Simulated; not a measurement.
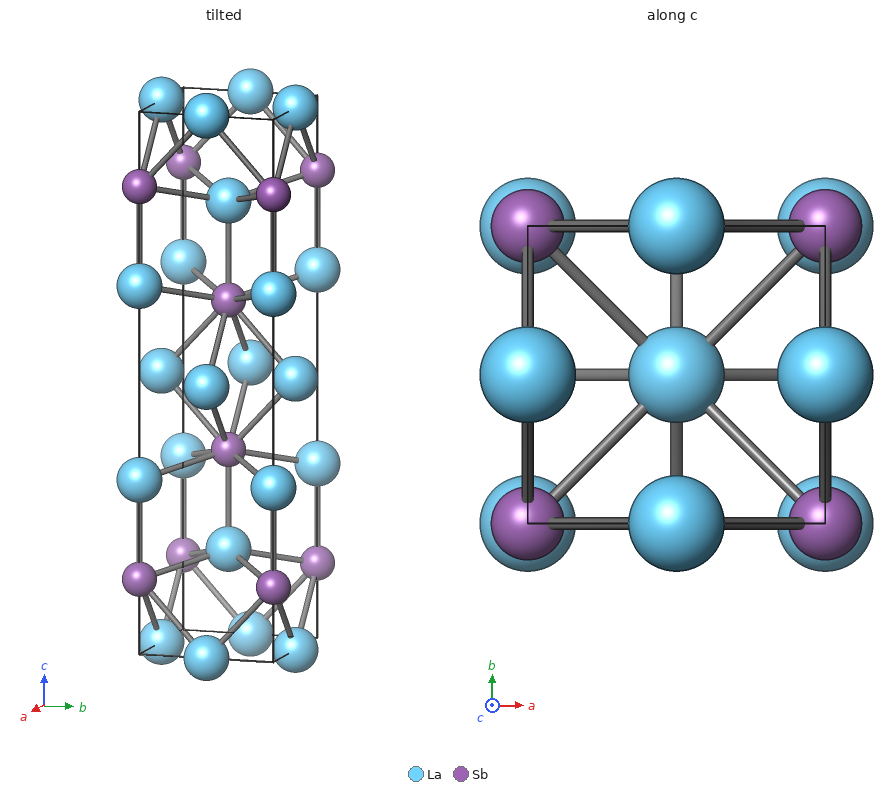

This ball-and-stick model is shown slightly off an axis and along the c axis. One conventional unit cell is framed, with atoms on its boundary repeated.

La$_{2}$Sb, space group I4/mmm (No. 139), a = 4.661 Å, b = 4.661 Å, c = 18.221 Å, α = 90.00°, β = 90.00°, γ = 90.00°. The structure comes from a structure as deposited in the Crystallography Open Database. Earlier steps of the study may have refined or changed the cell and positions. A calculation with the program used it as input.

This one geometry was computed with an electronic-structure code (DFT, plane waves, PAW) at four levels of theory: r2SCAN, PBEsol, PBE with spin-orbit coupling and LDA.

Which level gives the highest pressure at this volume, and what does that say about its equilibrium volume?

Answer. Highest: r2SCAN (0.1 GPa) and PBE with spin-orbit coupling (0.0 GPa), which points to the largest equilibrium volume. Lowest, with the smallest volume: LDA (-4.0 GPa). Levels within 0.5 GPa of each other can't be told apart.

How does the band gap change with the level of theory?

Answer. All levels give a metal.

Collect the results in a table.

Answer.
| level | cutoff (eV) | k-mesh of the run's cell | gap (eV) | pressure (GPa) |
| --- | --- | --- | --- | --- |
| r2SCAN | 500 | 8×8×8 | metal | 0.1 |
| PBEsol | 420 | 8×8×8 | metal | -2.6 |
| PBE with spin-orbit coupling | 420 | 8×8×8 | metal | 0.0 |
| LDA | 420 | 8×8×8 | metal | -4.0 |

Gaps are taken on the k-mesh or band path of each run.

Wall-clock times with 6 atoms in the input: PBEsol single point, 30 s; LDA single point, 30 s; r2SCAN single point, 80 s; PBE single point with spin-orbit coupling, 6.7 min. They ran on 4 threads of AMD EPYC (Zen 3). Launch command: `dft run input.yaml --threads 4 --pin off --max-ram 8192MiB --backend cpu --events-out ev --progress --plain --runs-dir out`. Each time covers all that its run computed. The hosts were shared, so the times are rough. The program was a development build.
